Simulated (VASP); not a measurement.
SnO$_{2}$: optical-spectrum calculation (part 4 of 4)

SnO$_{2}$ (Imma, 12 atoms in the cell); Kohn-Sham DFT of a periodic cell, PBE, VASP PAW PBE potentials, recommended, no spin polarisation (VASP 6.6.1); cutoff 520 eV, 5×5×5 k-mesh, Gaussian smearing of 0.02 eV. The structure derives from a Materials Project entry.

Geometry of the input (Å; fractional positions):
```
-3.2489  3.4145  3.4140
3.2489  -3.4145  3.4140
3.2489  3.4145  -3.4140
Sn 0.5000  0.0000  0.0000
Sn 0.5000  0.5000  0.5000
Sn 0.0036  0.7536  0.2500
Sn 0.9964  0.2464  0.7500
O  0.8065  0.8038  0.4973
O  0.8065  0.3092  0.0027
O  0.3024  0.2459  0.0565
O  0.6894  0.2459  0.4435
O  0.3106  0.7541  0.5565
O  0.1935  0.6908  0.9973
O  0.6976  0.7541  0.9435
O  0.1935  0.1962  0.5027
```

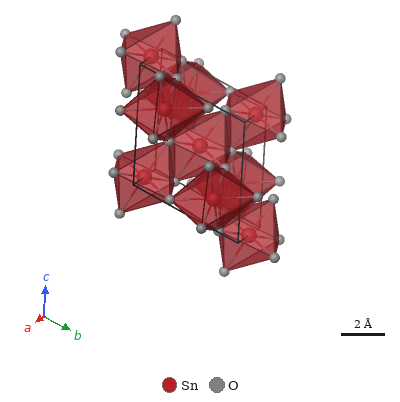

**Figure 1.** The structure as given in the input (polyhedral view of the cell of the calculation, seen slightly off an axis; polyhedra are completed across the faces of the cell).

## Parts of OUTCAR, continued
```
  frequency dependent IMAGINARY DIELECTRIC FUNCTION (independent particle, no local field effects) current-current
     E(ev)      X         Y         Z        XY        YZ        ZX
  --------------------------------------------------------------------------------------------------------------
     0.00000    16.99692    16.36892    16.36978     0.00000     0.00000     0.00000
     0.44003     1.72185     1.70403     1.70391     0.00000     0.00000     0.00000
     0.88005     0.89793     1.04309     1.04159     0.00000     0.00000     0.00000
     1.32008     0.65030     2.98598     3.02400     0.00000     0.00000     0.00000
     1.76010     0.57414     0.72044     0.71928     0.00000     0.00000     0.00000
     2.20013     0.72095     1.49789     1.49966     0.00000    -0.00000     0.00000
     2.64016     3.67160     1.97171     1.98490     0.00000     0.00000     0.00000
     3.08018     0.73507     1.01563     1.01672     0.00000     0.00000     0.00000
     3.52021     1.11382     2.19637     2.18618     0.00000     0.00000     0.00000
     3.96023     2.15744     1.50942     1.51114     0.00000     0.00000     0.00000
     4.40026     3.05953     1.18025     1.17531     0.00000    -0.00000     0.00000
     4.84029     1.43639     2.16798     2.16583     0.00000    -0.00000     0.00000
     5.28031     2.73712     3.14828     3.14050     0.00000     0.00000     0.00000
     5.72034     3.31760     2.82270     2.82011     0.00000     0.00000     0.00000
     6.16037     4.09013     4.03345     4.00495     0.00000     0.00000     0.00000
     6.60039     3.67930     4.02879     4.04510     0.00000     0.00000     0.00000
     7.04042     4.24109     2.70946     2.69046     0.00000     0.00000     0.00000
     7.48044     4.22926     2.78483     2.77938     0.00000    -0.00000     0.00000
     7.92047     6.80718     2.54877     2.53865     0.00000    -0.00000     0.00000
     8.36050     8.34549     2.85332     2.85529     0.00000    -0.00000     0.00000
     8.80052     4.51847     3.94219     3.95570     0.00000    -0.00000     0.00000
     9.24055     5.31816     4.81078     4.81521     0.00000    -0.00000     0.00000
     9.68057     3.70056     3.38679     3.39933     0.00000    -0.00000     0.00000
    10.12060     3.27581     2.42738     2.41929     0.00000    -0.00000     0.00000
    10.56063     2.58333     2.57436     2.59048     0.00000     0.00000     0.00000
    11.00065     2.22485     2.36187     2.35889     0.00000     0.00000     0.00000
    11.44068     1.58277     2.25615     2.24457     0.00000     0.00000     0.00000
    11.88070     2.04357     2.14177     2.14486     0.00000     0.00000     0.00000
    12.32073     2.44242     2.02615     2.02750     0.00000    -0.00000     0.00000
    12.76076     3.11121     2.74667     2.72705     0.00000     0.00000     0.00000
    13.20078     3.06523     3.00538     2.96656     0.00000    -0.00000     0.00000
    13.64081     2.43664     4.10919     4.07600     0.00000    -0.00000     0.00000
    14.08083     2.52016     3.21031     3.25956     0.00000    -0.00000     0.00000
    14.52086     1.87928     2.58890     2.57702     0.00000     0.00000     0.00000
    14.96089     2.02165     2.15174     2.13361     0.00000     0.00000     0.00000
    15.40091     1.70163     2.02827     2.06533     0.00000     0.00000     0.00000
    15.84094     1.17936     1.87588     1.79120     0.00000     0.00000     0.00000
    16.28097     1.29737     1.24758     1.34672     0.00000     0.00000     0.00000
    16.72099     0.87952     1.00945     1.00670     0.00000    -0.00000     0.00000
    17.16102     0.69299     0.78046     0.79522     0.00000    -0.00000     0.00000
    17.60104     0.50416     0.63216     0.62449     0.00000     0.00000     0.00000
    18.04107     0.43330     0.46317     0.45140     0.00000    -0.00000     0.00000
    18.48110     0.20612     0.35434     0.34738     0.00000    -0.00000     0.00000
    18.92112     0.16059     0.19073     0.19406     0.00000     0.00000     0.00000
    19.36115     0.21301     0.15533     0.14905     0.00000     0.00000     0.00000
    19.80117     0.11551     0.12955     0.13263     0.00000     0.00000     0.00000
    20.24120     0.04759     0.06833     0.06973     0.00000    -0.00000     0.00000
    20.68123     0.02277     0.03998     0.04085     0.00000     0.00000     0.00000
    21.12125     0.03316     0.02576     0.02745     0.00000    -0.00000     0.00000
    21.56128     0.01487     0.01945     0.02055     0.00000     0.00000     0.00000
    22.00130     0.01635     0.02047     0.02022     0.00000    -0.00000     0.00000
    22.44133     0.01587     0.01464     0.01468     0.00000    -0.00000     0.00000
    22.88136     0.02075     0.01464     0.01519     0.00000    -0.00000     0.00000
    23.32138     0.02257     0.01665     0.01678     0.00000    -0.00000     0.00000
    23.76141     0.02040     0.01783     0.01797     0.00000     0.00000     0.00000
    24.20143     0.04577     0.03669     0.03680     0.00000    -0.00000     0.00000
    24.64146     0.07280     0.05420     0.05421     0.00000    -0.00000     0.00000
    25.08149     0.07289     0.06079     0.06108     0.00000     0.00000     0.00000
    25.52151     0.06184     0.04609     0.04630     0.00000     0.00000     0.00000
    25.96154     0.07042     0.05075     0.05135     0.00000    -0.00000     0.00000
    26.40157     0.05657     0.08940     0.08980     0.00000    -0.00000     0.00000
    26.84159     0.05049     0.19429     0.19292     0.00000    -0.00000     0.00000
    27.28162     0.04210     0.23503     0.23552     0.00000    -0.00000     0.00000
    27.72164     0.14542     0.22752     0.22895     0.00000     0.00000     0.00000
    28.16167     0.12560     0.24318     0.24173     0.00000    -0.00000     0.00000
    28.60170     0.20762     0.27747     0.27704     0.00000     0.00000     0.00000
    29.04172     0.15282     0.19064     0.19077     0.00000    -0.00000     0.00000
    29.48175     0.15090     0.19846     0.19393     0.00000    -0.00000     0.00000
    29.92177     0.21764     0.27135     0.27118     0.00000     0.00000     0.00000
    30.36180     0.23392     0.39982     0.40252     0.00000     0.00000     0.00000
    30.80183     0.22560     0.26064     0.26153     0.00000    -0.00000     0.00000
    31.24185     0.27268     0.30896     0.31034     0.00000    -0.00000     0.00000
    31.68188     0.27950     0.28289     0.28104     0.00000    -0.00000     0.00000
    32.12190     0.28256     0.17846     0.18009     0.00000     0.00000     0.00000
    32.56193     0.21309     0.18456     0.18317     0.00000     0.00000     0.00000
    33.00196     0.12314     0.11860     0.11780     0.00000    -0.00000     0.00000
    33.44198     0.11533     0.09407     0.09404     0.00000     0.00000     0.00000
    33.88201     0.05973     0.07769     0.07774     0.00000     0.00000     0.00000
    34.32203     0.05741     0.05586     0.05747     0.00000    -0.00000     0.00000
    34.76206     0.07147     0.03801     0.04076     0.00000    -0.00000     0.00000
    35.20209     0.02889     0.02013     0.02005     0.00000     0.00000     0.00000
    35.64211     0.02720     0.01065     0.01186     0.00000     0.00000     0.00000
    36.08214     0.00464     0.00438     0.00408     0.00000     0.00000     0.00000
    36.52217     0.00375     0.00275     0.00276     0.00000    -0.00000     0.00000
    36.96219     0.00170     0.00154     0.00154     0.00000     0.00000     0.00000
    37.40222     0.00128     0.00121     0.00121     0.00000     0.00000     0.00000
    37.84224     0.00103     0.00099     0.00100     0.00000     0.00000     0.00000
    38.28227     0.00085     0.00084     0.00084     0.00000     0.00000     0.00000
    38.72230     0.00072     0.00072     0.00072     0.00000     0.00000     0.00000
    39.16232     0.00062     0.00063     0.00063     0.00000     0.00000     0.00000
    39.60235     0.00054     0.00055     0.00055     0.00000     0.00000     0.00000
    40.04237     0.00047     0.00049     0.00049     0.00000     0.00000     0.00000
    40.48240     0.00042     0.00043     0.00043     0.00000     0.00000     0.00000
    40.92243     0.00037     0.00039     0.00039     0.00000     0.00000     0.00000
    41.36245     0.00034     0.00035     0.00035     0.00000     0.00000     0.00000
    41.80248     0.00030     0.00032     0.00032     0.00000     0.00000     0.00000
    42.24250     0.00027     0.00029     0.00029     0.00000    -0.00000     0.00000
    42.68253     0.00025     0.00026     0.00026     0.00000    -0.00000     0.00000
    43.12256     0.00023     0.00024     0.00024     0.00000    -0.00000     0.00000
    43.56258     0.00021     0.00022     0.00022     0.00000    -0.00000     0.00000

  frequency dependent      REAL DIELECTRIC FUNCTION (independent particle, no local field effects) current-current
     E(ev)        X           Y           Z          XY          YZ          ZX
  --------------------------------------------------------------------------------------------------------------
     0.00000     4.73432     4.58688     4.58711     0.00000     0.00000     0.00000
     0.44003     4.75832     4.65478     4.65483     0.00000     0.00000     0.00000
     0.88005     4.83574     4.94839     4.94709     0.00000     0.00000     0.00000
     1.32008     4.98465     4.75089     4.84541     0.00000     0.00000     0.00000
     1.76010     5.25917     4.35237     4.35369     0.00000     0.00000     0.00000
     2.20013     5.88692     5.66487     5.66912     0.00000     0.00000     0.00000
     2.64016     4.63669     3.33790     3.33332     0.00000     0.00000     0.00000
     3.08018     4.79005     4.08414     4.08158     0.00000     0.00000     0.00000
     3.52021     5.85321     4.04969     4.04476     0.00000     0.00000     0.00000
     3.96023     5.48599     3.84504     3.85140     0.00000    -0.00000     0.00000
     4.40026     4.37079     3.86989     3.87212     0.00000     0.00000     0.00000
     4.84029     3.92791     4.35753     4.35318     0.00000     0.00000     0.00000
     5.28031     5.63206     4.75776     4.75098     0.00000    -0.00000     0.00000
     5.72034     4.63754     4.32294     4.32432     0.00000     0.00000     0.00000
     6.16037     3.72298     3.88240     3.91149     0.00000    -0.00000     0.00000
     6.60039     4.01661     2.04341     2.04400     0.00000    -0.00000     0.00000
     7.04042     4.83133     2.05422     2.05570     0.00000    -0.00000     0.00000
     7.48044     4.23678     2.15900     2.13819     0.00000    -0.00000     0.00000
     7.92047     5.21423     2.45634     2.45913     0.00000    -0.00000     0.00000
     8.36050     1.47870     3.41674     3.43219     0.00000    -0.00000     0.00000
     8.80052    -0.58711     2.17519     2.16075     0.00000    -0.00000     0.00000
     9.24055     0.02345     1.53709     1.54448     0.00000     0.00000     0.00000
     9.68057    -1.43505     0.14715     0.13817     0.00000     0.00000     0.00000
    10.12060    -1.49344     0.59633     0.58462     0.00000     0.00000     0.00000
    10.56063    -0.78158     0.47874     0.48845     0.00000     0.00000     0.00000
    11.00065    -0.83547     0.67528     0.68855     0.00000    -0.00000     0.00000
    11.44068     0.00375     0.55736     0.57128     0.00000    -0.00000     0.00000
    11.88070     0.41209     1.08554     1.06787     0.00000    -0.00000     0.00000
    12.32073     0.36108     0.97312     0.97454     0.00000     0.00000     0.00000
    12.76076     0.71411     1.49693     1.46581     0.00000    -0.00000     0.00000
    13.20078    -0.23200     1.22514     1.28936     0.00000     0.00000     0.00000
    13.64081    -0.36976     0.68826     0.66664     0.00000     0.00000     0.00000
    14.08083    -0.56605    -0.55666    -0.53379     0.00000    -0.00000     0.00000
    14.52086    -0.74993    -1.06551    -1.03917     0.00000     0.00000     0.00000
    14.96089    -0.67822    -0.74503    -0.73459     0.00000    -0.00000     0.00000
    15.40091    -0.90248    -0.98367    -1.00468     0.00000    -0.00000     0.00000
    15.84094    -1.03535    -0.92973    -0.85120     0.00000    -0.00000     0.00000
    16.28097    -1.03409    -1.14674    -1.10800     0.00000    -0.00000     0.00000
    16.72099    -0.99932    -0.96927    -0.96614     0.00000    -0.00000     0.00000
    17.16102    -0.80282    -0.74799    -0.78494     0.00000     0.00000     0.00000
    17.60104    -0.61886    -0.70225    -0.66677     0.00000     0.00000     0.00000
    18.04107    -0.57276    -0.60517    -0.60736     0.00000    -0.00000     0.00000
    18.48110    -0.47265    -0.59513    -0.61059     0.00000     0.00000     0.00000
    18.92112    -0.27920    -0.35997    -0.36261     0.00000    -0.00000     0.00000
    19.36115    -0.18696    -0.21941    -0.21680     0.00000    -0.00000     0.00000
    19.80117    -0.14337    -0.09457    -0.09535     0.00000    -0.00000     0.00000
    20.24120    -0.03150    -0.02943    -0.01842     0.00000    -0.00000     0.00000
    20.68123     0.05927     0.07791     0.07836     0.00000    -0.00000     0.00000
    21.12125     0.13499     0.17579     0.17289     0.00000    -0.00000     0.00000
    21.56128     0.21092     0.24985     0.24758     0.00000    -0.00000     0.00000
    22.00130     0.27298     0.30434     0.30506     0.00000    -0.00000     0.00000
    22.44133     0.33259     0.36626     0.36436     0.00000    -0.00000     0.00000
    22.88136     0.37396     0.41947     0.41938     0.00000    -0.00000     0.00000
    23.32138     0.42313     0.46950     0.46873     0.00000    -0.00000     0.00000
    23.76141     0.47390     0.51672     0.51614     0.00000    -0.00000     0.00000
    24.20143     0.51913     0.56792     0.56739     0.00000    -0.00000     0.00000
    24.64146     0.53438     0.60020     0.59976     0.00000    -0.00000     0.00000
    25.08149     0.53899     0.62230     0.62217     0.00000    -0.00000     0.00000
    25.52151     0.55530     0.64921     0.64868     0.00000    -0.00000     0.00000
    25.96154     0.59461     0.70392     0.70337     0.00000    -0.00000     0.00000
    26.40157     0.61569     0.78873     0.78774     0.00000    -0.00000     0.00000
    26.84159     0.64923     0.81622     0.81522     0.00000     0.00000     0.00000
    27.28162     0.71225     0.72161     0.72226     0.00000     0.00000     0.00000
    27.72164     0.77931     0.77690     0.77646     0.00000    -0.00000     0.00000
    28.16167     0.73382     0.66076     0.66232     0.00000    -0.00000     0.00000
    28.60170     0.70797     0.72784     0.72728     0.00000    -0.00000     0.00000
    29.04172     0.67542     0.64249     0.64052     0.00000    -0.00000     0.00000
    29.48175     0.75750     0.76512     0.76518     0.00000    -0.00000     0.00000
    29.92177     0.77702     0.81257     0.81162     0.00000     0.00000     0.00000
    30.36180     0.71037     0.67816     0.67951     0.00000    -0.00000     0.00000
    30.80183     0.69648     0.62811     0.62621     0.00000    -0.00000     0.00000
    31.24185     0.69947     0.61838     0.61974     0.00000     0.00000     0.00000
    31.68188     0.63372     0.52653     0.53228     0.00000     0.00000     0.00000
    32.12190     0.60608     0.55924     0.55710     0.00000     0.00000     0.00000
    32.56193     0.49520     0.50453     0.50123     0.00000     0.00000     0.00000
    33.00196     0.54380     0.54896     0.54877     0.00000     0.00000     0.00000
    33.44198     0.56319     0.56345     0.56376     0.00000     0.00000     0.00000
    33.88201     0.59559     0.60484     0.60608     0.00000    -0.00000     0.00000
    34.32203     0.61370     0.60358     0.60633     0.00000    -0.00000     0.00000
    34.76206     0.62249     0.62231     0.62263     0.00000    -0.00000     0.00000
    35.20209     0.62429     0.63466     0.63145     0.00000    -0.00000     0.00000
    35.64211     0.64501     0.66085     0.66082     0.00000    -0.00000     0.00000
    36.08214     0.66860     0.68015     0.67944     0.00000    -0.00000     0.00000
    36.52217     0.68774     0.69741     0.69702     0.00000    -0.00000     0.00000
    36.96219     0.70368     0.71221     0.71185     0.00000    -0.00000     0.00000
    37.40222     0.71696     0.72482     0.72451     0.00000    -0.00000     0.00000
    37.84224     0.72847     0.73593     0.73565     0.00000    -0.00000     0.00000
    38.28227     0.73873     0.74593     0.74567     0.00000    -0.00000     0.00000
    38.72230     0.74803     0.75505     0.75480     0.00000    -0.00000     0.00000
    39.16232     0.75656     0.76344     0.76321     0.00000    -0.00000     0.00000
    39.60235     0.76445     0.77122     0.77100     0.00000    -0.00000     0.00000
    40.04237     0.77179     0.77847     0.77826     0.00000    -0.00000     0.00000
    40.48240     0.77866     0.78525     0.78506     0.00000    -0.00000     0.00000
    40.92243     0.78512     0.79163     0.79145     0.00000    -0.00000     0.00000
    41.36245     0.79120     0.79765     0.79747     0.00000    -0.00000     0.00000
    41.80248     0.79696     0.80334     0.80317     0.00000    -0.00000     0.00000
    42.24250     0.80242     0.80873     0.80857     0.00000    -0.00000     0.00000
    42.68253     0.80761     0.81385     0.81370     0.00000    -0.00000     0.00000
    43.12256     0.81255     0.81873     0.81858     0.00000    -0.00000     0.00000
    43.56258     0.81726     0.82338     0.82323     0.00000    -0.00000     0.00000
```

## CONTCAR
```
SnO2
   1.00000000000000
    -3.2488969999999999    3.4144700000000001    3.4140210000000000
     3.2488969999999999   -3.4144700000000001    3.4140210000000000
     3.2488969999999999    3.4144700000000001   -3.4140210000000000
  Sn              O
     4     8
Direct
     0.5000000000000000    0.0000000000000000    0.0000000000000000
     0.5000000000000000    0.5000000000000000    0.5000000000000000
     0.0035990000000012    0.7535990000000012    0.2500000000000000
     0.9964009999999988    0.2464009999999988    0.7500000000000000
     0.8064960000000028    0.8037739999999971    0.4972780000000014
     0.8064960000000028    0.3092180000000013    0.0027219999999986
     0.3024350000000027    0.2459399999999974    0.0564949999999982
     0.6894449999999992    0.2459399999999974    0.4435050000000018
     0.3105550000000008    0.7540600000000026    0.5564949999999982
     0.1935039999999972    0.6907819999999987    0.9972780000000014
     0.6975649999999973    0.7540600000000026    0.9435050000000018
     0.1935039999999972    0.1962260000000029    0.5027219999999986

  0.00000000E+00  0.00000000E+00  0.00000000E+00
  0.00000000E+00  0.00000000E+00  0.00000000E+00
  0.00000000E+00  0.00000000E+00  0.00000000E+00
  0.00000000E+00  0.00000000E+00  0.00000000E+00
  0.00000000E+00  0.00000000E+00  0.00000000E+00
  0.00000000E+00  0.00000000E+00  0.00000000E+00
  0.00000000E+00  0.00000000E+00  0.00000000E+00
  0.00000000E+00  0.00000000E+00  0.00000000E+00
  0.00000000E+00  0.00000000E+00  0.00000000E+00
  0.00000000E+00  0.00000000E+00  0.00000000E+00
  0.00000000E+00  0.00000000E+00  0.00000000E+00
  0.00000000E+00  0.00000000E+00  0.00000000E+00
```

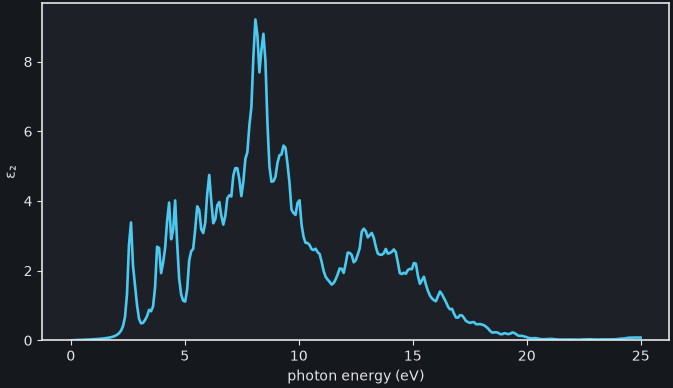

**Figure 2.** Imaginary part of the dielectric function (first component that the program prints). The highest peak, 9.2, lies at 8.10 eV.

## Summary

- outcome: converged
- space group (tolerance 0.01 Å): Imma (74)
- electrons treated: 104
- free energy: −74.6191 eV
- Fermi energy of the self-consistent step: 5.583 eV
- gap on the k-point mesh: 0.62 eV
- pressure: −0.22 GPa
- largest force (length of the vector): 0.058 eV/Å
- wall time: 9.1 min
- peak memory: 0.73 GiB

Hardware used: one MPI rank of Intel Xeon Platinum 8488C (Sapphire Rapids). The host was shared with other jobs.
